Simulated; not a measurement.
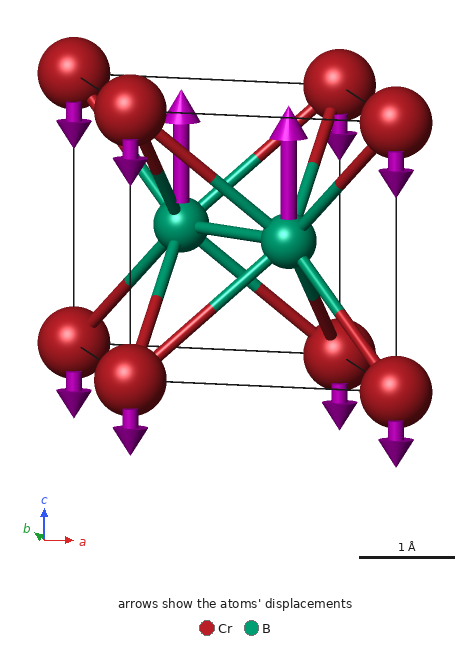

One vibrational mode of a crystal of CrB$_{2}$ at the zone centre. The purple arrows are the displacements of the atoms (eigenvector over the root of the mass), of arbitrary overall length and sign. Style: ball-and-stick. Shown: the cell of the calculation, slightly off an axis.

The calculation used DFT LDA, scalar-relativistic, plane waves, PAW. Settings: plane-wave cutoff 420 eV; k-point mesh 18 × 18 × 14; occupations fermi dirac; smearing width 0.15 eV; no spin polarisation.

The frequencies depend somewhat on the k-mesh and the smearing.

What mode is this, and where does it lie in the spectrum?

Answer. This is the A₂u mode at 56.0 meV, optical level 2 of 4, counted from below, infrared-active by symmetry. The B sublattice moves against the Cr sublattice, along c; the kinetic energy is shared as B 71 %, Cr 29 %. In this calculation the crystal has no gap, so free carriers would screen its infrared response.

Limits of the set-up: an element that often carries a moment was run without spin polarisation.

Timing: a run of the LDA phonon calculation behind this needed 2.5 min on one thread of Arm Neoverse N1, with a peak memory of 1 GiB. The command was `dft run input.yaml --threads 1 --pin off --max-ram 3072MiB --backend cpu --events-out ev --progress --plain --runs-dir out`. The host was shared, so the time is rough. The program was a development build.
